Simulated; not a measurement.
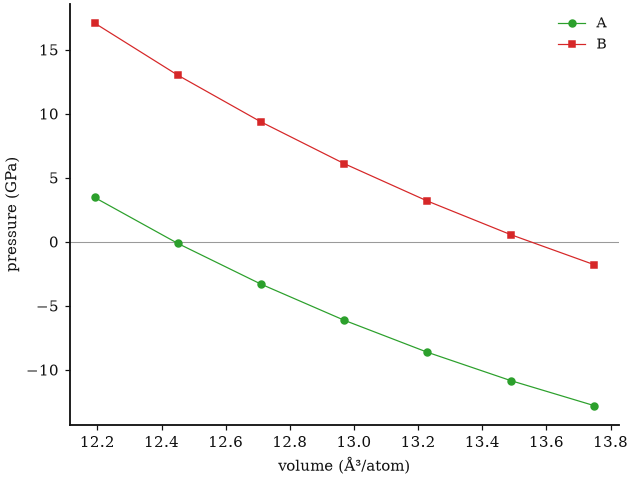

The plot gives the computed pressure against volume, with one curve for each functional, for CdO (space group Fm-3m). The labels are replaced by letters. In alphabetical order the cases are: LDA; PBE.

Computed with an electronic-structure code: plane-wave DFT, no spin polarisation; energies at scaled volumes of the given cell, shape and fractions fixed, counted from the fit's minimum, third-order Birch-Murnaghan fit. All runs: no spin polarisation.

k mesh 10×10×10; occupations Fermi–Dirac; smearing width 0.05 eV; potentials built-in PAW; wave cutoff 420 eV; density cutoff 1680 eV.

Which letter stands for which functional?

Answer. A: LDA; B: PBE.

Time and hardware: 16 timed runs behind this (inputs of 2 atoms) took 0.88 to 7.8 s of wall time each (median 1.2 s), on one thread of Intel Xeon at 2.3 GHz. The hosts were shared, and the program was a development build.
